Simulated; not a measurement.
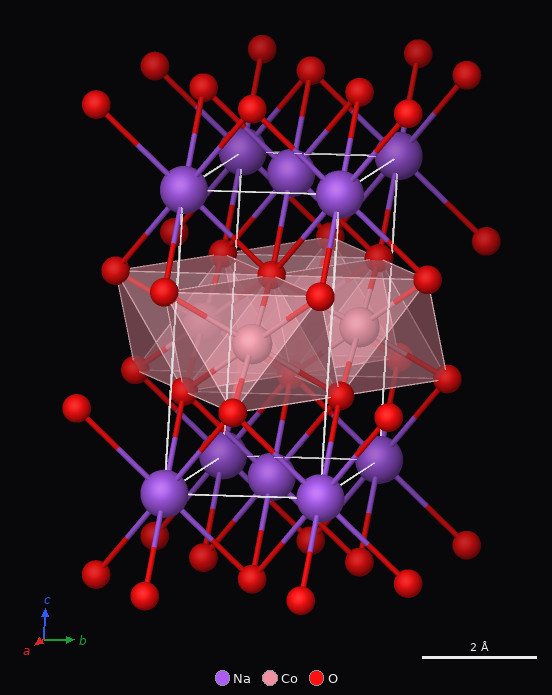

This polyhedral model is shown slightly off an axis. One conventional unit cell is framed, with atoms on its boundary repeated. A few atoms beyond the faces are included.

NaCoO2, space group C2/m (No. 12), a = 4.991 Å, b = 2.800 Å, c = 5.422 Å, α = 90.00°, β = 107.87°, γ = 90.00°. Provenance: a structure listed in the Materials Project. The cell was then strained or its atoms displaced on purpose. It was run through an electronic-structure code as a DFT input.

This one geometry was computed with an electronic-structure code (DFT, plane waves, PAW) at three levels of theory: HSE06, r2SCAN and PBE. It was relaxed with r2SCAN and then strained.

Q: Which level gives the highest pressure at this volume, and what does that say about its equilibrium volume?

A: Highest: PBE (11.9 GPa), which points to the largest equilibrium volume. Lowest, with the smallest volume: HSE06 (4.0 GPa). Levels within 0.5 GPa of each other can't be told apart.

Q: How does the band gap change with the level of theory?

A: PBE: a gap of 0.99 eV, indirect; r2SCAN: a gap of 1.79 eV, indirect; HSE06: a gap of 4.13 eV, indirect.

Q: Collect the results in a table.

A:
| level | cutoff (eV) | k-mesh of the run's cell | gap (eV) | pressure (GPa) |
| --- | --- | --- | --- | --- |
| HSE06 | 420 | 8×8×8 | 4.13 | 4.0 |
| r2SCAN | 500 | 10×10×10 | 1.79 | 5.4 |
| PBE | 420 | 10×10×10 | 0.99 | 11.9 |

Gaps are taken on the k-mesh, the band path or extra points of each run.

Wall-clock times with 4 atoms in the input: PBE single point, 4.1 s; r2SCAN single point, 11 s; HSE06 single point, 3.6 min. They ran on 4 threads of Arm Neoverse V1. Launch command: `dft run input.yaml --threads 4 --pin off --max-ram 4608MiB --backend cpu --events-out ev --progress --plain --runs-dir out`. This isn't a like-for-like benchmark. The hosts were shared with other jobs. The program was a development build.
